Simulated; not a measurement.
## Electronic structure of BeSe in real space

```xyz
4
Lattice="2.5085 2.5085 -5.1630 2.5815 -2.5815 0.0000 -2.5815 -2.5815 0.0000" Properties=species:S:1:pos:R:3 pbc="T T T"
Be    2.5048    2.5048   -5.1627
Be    2.5413   -0.0402   -2.5812
Se   -1.3053   -1.3053   -1.2910
Se    1.2396   -1.3418   -3.8725
```

Space group Cm; a cell that goes back to a database of computed crystals (as listed there, or changed since), not necessarily the ambient phase.

These are results of DFT r2SCAN, scalar-relativistic, plane waves, PAW, not measurements.

Core electrons are frozen (PAW), and the valence fields are smoothed inside the atomic spheres.

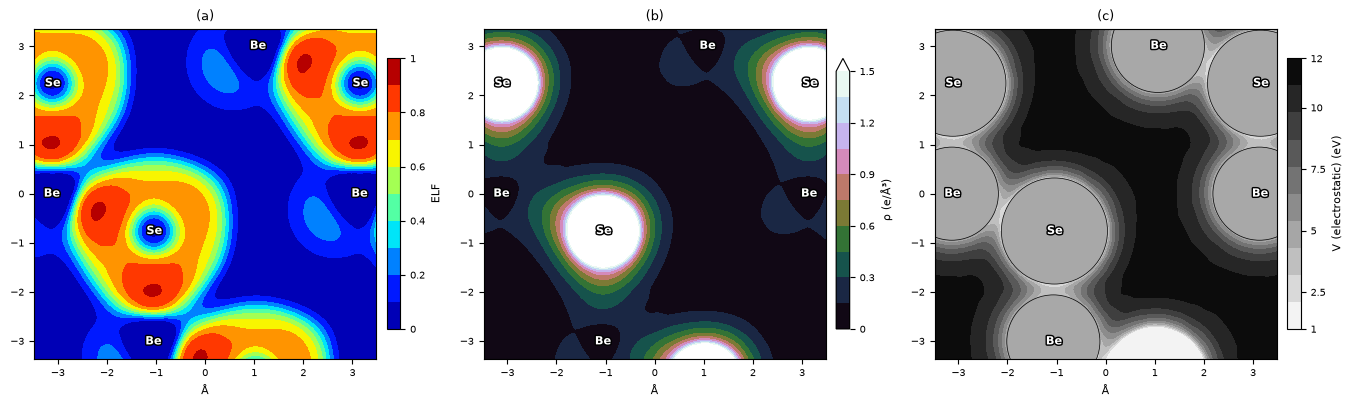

Figure 1. (a) electron localisation function; (b) valence pseudo-density; (c) electrostatic potential (local pseudopotential plus Hartree) felt by an electron on the (010) plane of the conventional cell. Grey discs cover the atomic cores in the potential map.

Question: What do the fields say about this system?

Answer: The plane passes through Be and Se nuclei. Be–Se (2.22 Å): ρ is about 0.61 e/Å³ halfway; the ELF peaks at about 0.90 between the atoms: a shared but strongly polarised pair. Between the atoms the lowest density in this plane is 0.02 e/Å³. Outside the cores the potential energy rises away from the atoms and is highest about 2.2 Å from the nearest atoms; its zero is arbitrary.

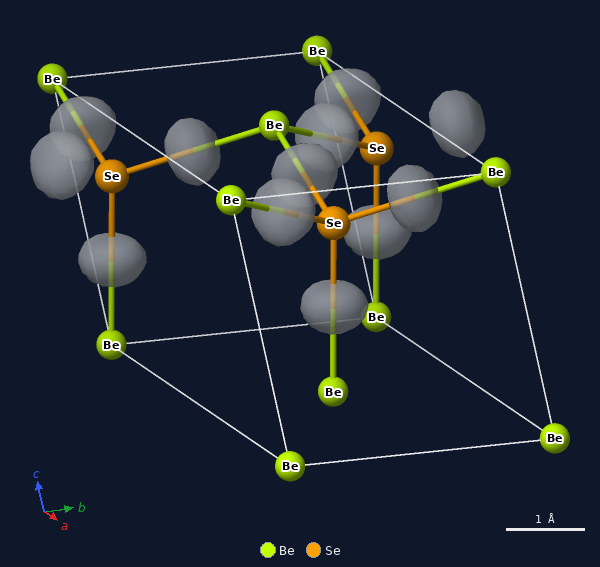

Figure 2. Isosurface of the ELF at 0.85 (grey), seen slightly off an axis. Only the valence region is drawn (cores and ρ < 0.01 e/Å³ removed). Sticks mark near contacts.

Question: Identify the bonds, lone pairs and shells in this picture.

Answer: At this value the surface marks out eight regions between bonded Be–Se atoms (shared pairs), counted in one cell of 4 atoms. Regions shared between cells count once.

Question: Does the calculation give a band gap?

Answer: It is gapped, with a Kohn–Sham gap of 3.0 eV on the k-point mesh, an upper bound to the gap of this method.

The r2SCAN relaxation behind this (4 atoms in its input) took 3.1 min of wall time on one thread (processor not recorded). Command: `dft run input.yaml --threads 1 --pin off --max-ram 1331MiB --backend cpu --events-out ev --progress --plain --runs-dir out`. The program was a development build.
